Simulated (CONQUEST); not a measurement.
**Single-point calculation at one volume of an equation of state, with input and output: Lu**

System: Lu (P6₃/mmc, 4 atoms in the cell).
Method: Kohn-Sham DFT of a periodic cell, PBE, PseudoDojo NC PBE, no spin polarisation (CONQUEST 1.3).

The structure derives from an entry of the Crystallography Open Database. It belongs to a series of runs on one base structure; here: volume scaled by 1.06.

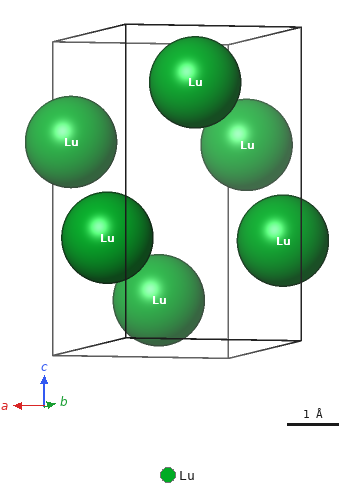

Fig. 1: The structure (spheres-only view of the cell of the calculation, seen at an oblique angle).

Key numbers:

```json
{"quantity": "outcome", "value": "converged"}
{"quantity": "space group (tolerance 0.01 Å)", "value": "P6₃/mmc (194)"}
{"quantity": "electrons treated", "value": "44"}
{"quantity": "free energy", "value": "−5089.5133 eV"}
{"quantity": "Fermi energy", "value": "−5.245 eV"}
{"quantity": "gap on the k-point mesh", "value": "none (metallic)"}
{"quantity": "pressure", "value": "−3.89 GPa"}
{"quantity": "largest force (length of the vector)", "value": "0.013 eV/Å"}
{"quantity": "hardware", "value": "1 thread of Intel Xeon @ 2.90GHz (Ice Lake), 16 GiB of memory available, shared host"}
{"quantity": "wall time", "value": "74 s"}
{"quantity": "peak memory", "value": "1.5 GiB"}
```

Input:
```
IO.Title Lu
IO.Coordinates coords.dat
IO.FractionalAtomicCoords T
IO.Iprint 2
IO.Iprint_init 1
General.NumberOfSpecies 1
General.PseudopotentialType hamann
AtomMove.TypeOfRun static
AtomMove.FullStress T
Grid.PointsAlongX 36
Grid.PointsAlongY 60
Grid.PointsAlongZ 60
DM.SolutionMethod diagon
Diag.MPMesh T
Diag.GammaCentred T
Diag.MPMeshX 6
Diag.MPMeshY 4
Diag.MPMeshZ 3
Diag.kT 0.00183747
minE.SCTolerance 1e-6
SC.MaxIters 100
IO.AtomChargeOutput T
%block ChemicalSpeciesLabel
1 174.970 Lu
%endblock
```

Run as:
```bash
OMP_NUM_THREADS=1 Conquest
```

Output:
```
Simulation cell dimensions:     6.7497 a0 x    10.6954 a0 x    11.6909 a0

      Atomic coordinates (a0)
         Atom         X         Y         Z  Species
            1    0.0000    8.0216    3.8970        1
            2    3.3749    8.0216    9.7424        1
            3    0.0000    2.6739    7.7939        1
            4    3.3749    2.6739    1.9485        1

         Monkhorst-Pack mesh:   6 x   4 x   3 gamma-centred
        This calculation includes non-local pseudopotentials,
         with a maximum core radius of      9.02684318

    Job title: Lu
    Job to be run: static calculation

    Ground state search:
      Support functions represented with PAO basis
      1:1 PAO to SF mapping
      Non-spin-polarised electrons
      Solving for the K matrix using diagonalisation
      Using Fermi-Dirac smearing

    Integration grid size:     36 x   60 x   60

    Integration grid spacing:  0.187 a0 x 0.178 a0 x 0.195 a0

    Number of species:  1
    --------------------------------------------------------
    |   #  mass (au)  Charge (e)  SF Rad (a0)  NSF  Label  |
    --------------------------------------------------------
    |   1    174.970      11.000        9.353   19  Lu     |
    --------------------------------------------------------
          SCF tolerance:                 0.00000100
          SCF iterations:               100

    The functional used will be GGA PBE96

           radial cut-off to be used is taken to be max PAO cut-off radius for this species:    9.026843

           greatest ang. mom. for making density from PAOs:  2
    Minimum blocs/proc is     2025. Maximum blocs/proc is     2025
    set_atom_dens: In set_atomic_density, electrons :      44.000000000000
 matrix_size & matrix_size_padH =           76          76

    Screened ion int: energy:    -124.010588091568 Ha

    new_SC_potl: Starting.  Tolerance:  0.10000E-05

    PulayMixSC: Starting Pulay mixing, A_up =  0.500 A_dn =  0.500
    PulayMixSC: Spin non-polarised calculation.
          Harris-Foulkes Energy            :      -187.044211554144539 Ha
          GroundState Energy (E-(1/2)TS)   :      -187.045186883957314 Ha
          Free Energy (E-TS)               :      -187.046162213770089 Ha
          DFT Total Energy                 :      -187.029509487652859 Ha
          Total number of electrons        :        44.000000000001279
    PulayMixSC: Pulay iteration     1 residual:              0.12613E-02
          Harris-Foulkes Energy            :      -187.035046941971586 Ha
          GroundState Energy (E-(1/2)TS)   :      -187.036000050649989 Ha
          Free Energy (E-TS)               :      -187.036953159328391 Ha
          DFT Total Energy                 :      -187.033856698447437 Ha
          Total number of electrons        :        44.000100897601655
    PulayMixSC: Pulay iteration     2 residual:              0.46953E-03
          Harris-Foulkes Energy            :      -187.034262457561113 Ha
          GroundState Energy (E-(1/2)TS)   :      -187.035210101019544 Ha
          Free Energy (E-TS)               :      -187.036157744477975 Ha
          DFT Total Energy                 :      -187.034266657216108 Ha
          Total number of electrons        :        44.000174904319664
    PulayMixSC: Pulay iteration     3 residual:              0.11883E-03
          Harris-Foulkes Energy            :      -187.034266086929506 Ha
          GroundState Energy (E-(1/2)TS)   :      -187.035214616675290 Ha
          Free Energy (E-TS)               :      -187.036163146421046 Ha
          DFT Total Energy                 :      -187.034266042703678 Ha
          Total number of electrons        :        44.000201904956278
    PulayMixSC: Pulay iteration     4 residual:              0.47984E-05
          Harris-Foulkes Energy            :      -187.034266651031601 Ha
          GroundState Energy (E-(1/2)TS)   :      -187.035214815851646 Ha
          Free Energy (E-TS)               :      -187.036162980671719 Ha
          DFT Total Energy                 :      -187.034266641833142 Ha
          Total number of electrons        :        44.000202082502305
    PulayMixSC: Pulay iteration     5 residual:              0.18132E-05
          Harris-Foulkes Energy            :      -187.034266793149811 Ha
          GroundState Energy (E-(1/2)TS)   :      -187.035214963296141 Ha
          Free Energy (E-TS)               :      -187.036163133442471 Ha
          DFT Total Energy                 :      -187.034266792739345 Ha
          Total number of electrons        :        44.000201358270765
    PulayMixSC: Pulay iteration     6 residual:              0.56069E-06
    PulayMixSC: Reached SCF tolerance of  0.56069E-06 after      6 iterations
      | Number of electrons      =        44.000201
      |* band energy as 2Tr[K.H] =       -49.517222534485882 Ha
      |  screened ion-ion energy =      -124.010588091568394 Ha
      |  Ha correction           =         1.110588598665719 Ha
      |  XC correction           =       -14.617030979771076 Ha
      | GS Energy as E-(1/2)TS   =      -187.035214963296141 Ha
      | Free Energy as E-TS      =      -187.036163133442471 Ha
      |* Harris-Foulkes energy   =      -187.034266793149811 Ha
      |* DFT total energy        =      -187.034266792739345 Ha
      |  estimated accuracy      =        -0.000000000410466 Ha

    force: Forces on atoms (Ha/a0)
    force:  Atom   X              Y              Z
    force:     1  -0.0000000000   0.0000000000   0.0002587479
    force:     2  -0.0000000000   0.0000000000   0.0002587479
    force:     3  -0.0000000000  -0.0000000000  -0.0002587479
    force:     4  -0.0000000000  -0.0000000000  -0.0002587479

    force: Maximum force :        0.00025875(Ha/a0) on atom         3 in z direction
    force: Force Residual:        0.00025875 Ha/a0
    force: Total stress:          4.58731125     0.00000000     0.00000000 GPa
                             0.00000000     4.10499743     0.00000000
                             0.00000000     0.00000000     2.97690231
    force: Average pressure:     -3.88973699 GPa

    force: Finished force
    get_E_and_F: Change in energy during last step of electronic optimisation: -0.14212E-06

    BIBLIOGRAPHY: Please consider citing the following references in the conquest.bib file

    CONQUEST:         Bowler2002pt, Miyazaki2004, Nakata2020
    Basis:            Bowler2019
    DM:               Bowler:2006xr
    Pseudopotentials: Hamann2013, Bowler2019
    XC functional:    Perdew1996
```

File coords.dat:
```
    6.7497345022     0.0000000000     0.0000000000
    0.0000000000    10.6954129909     0.0000000000
    0.0000000000     0.0000000000    11.6908830956
4
  0.0000000000   0.7500000000   0.3333333330 1 T T T
  0.5000000000   0.7500000000   0.8333333330 1 T T T
  0.0000000000   0.2500000000   0.6666666670 1 T T T
  0.5000000000   0.2500000000   0.1666666670 1 T T T
```
